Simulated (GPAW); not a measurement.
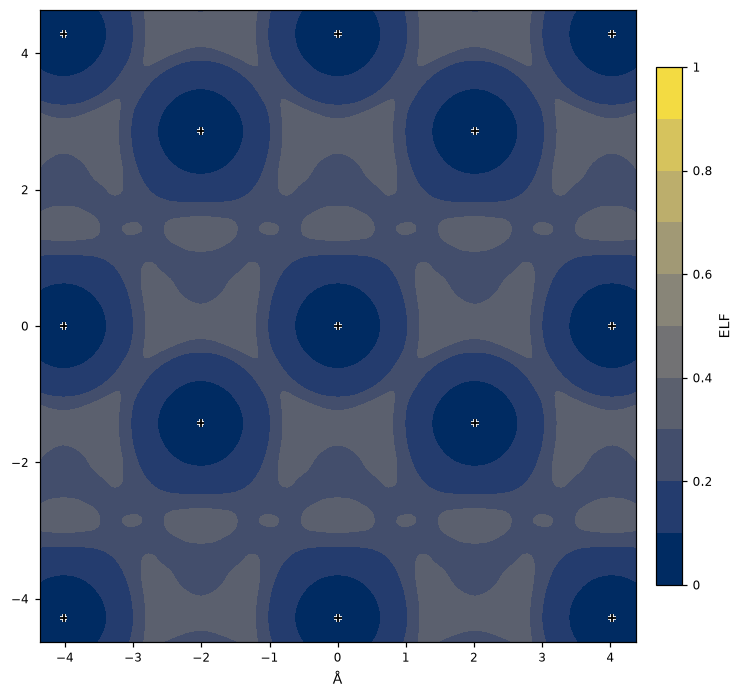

The ELF on a plane through atoms (crosses mark nuclei in the plane).

All numbers below come from Kohn-Sham DFT of a periodic cell, PBE, GPAW PAW data sets (gpaw-data 1.2.1) (GPAW).

Candidates:
A. SiC, a = 4.36 Å, b = 4.36 Å, c = 4.36 Å, α = 90.00°, β = 90.00°, γ = 90.00°. Space group F-43m; computed pressure about 5 GPa in this cell.
B. YSb, a = 6.19 Å, b = 6.19 Å, c = 6.19 Å, α = 90.00°, β = 90.00°, γ = 90.00°. Space group Fm-3m.
C. Co, a = 2.47 Å, b = 2.47 Å, c = 4.02 Å, α = 90.00°, β = 90.00°, γ = 120.00°. Space group P6₃/mmc; a cell that goes back to a database of computed crystals (as listed there, or changed since), not necessarily the ambient phase; computed pressure about 5 GPa in this cell; spin-polarised.

### Which system is this?

Candidate C: Co on the (110) plane of the conventional cell, which holds Co. Co–Co (2.47 Å): the ELF is about 0.30 at the midpoint; no localised pair shows between them.

Timing: 3 timed runs behind this (PBE single point; inputs of 2 atoms) took 9.9 to 26 s of wall time each, on one thread of AMD EPYC 9R45 (Zen 5) or Intel Xeon Platinum 8488C (Sapphire Rapids). The hosts were shared, so the times are rough.
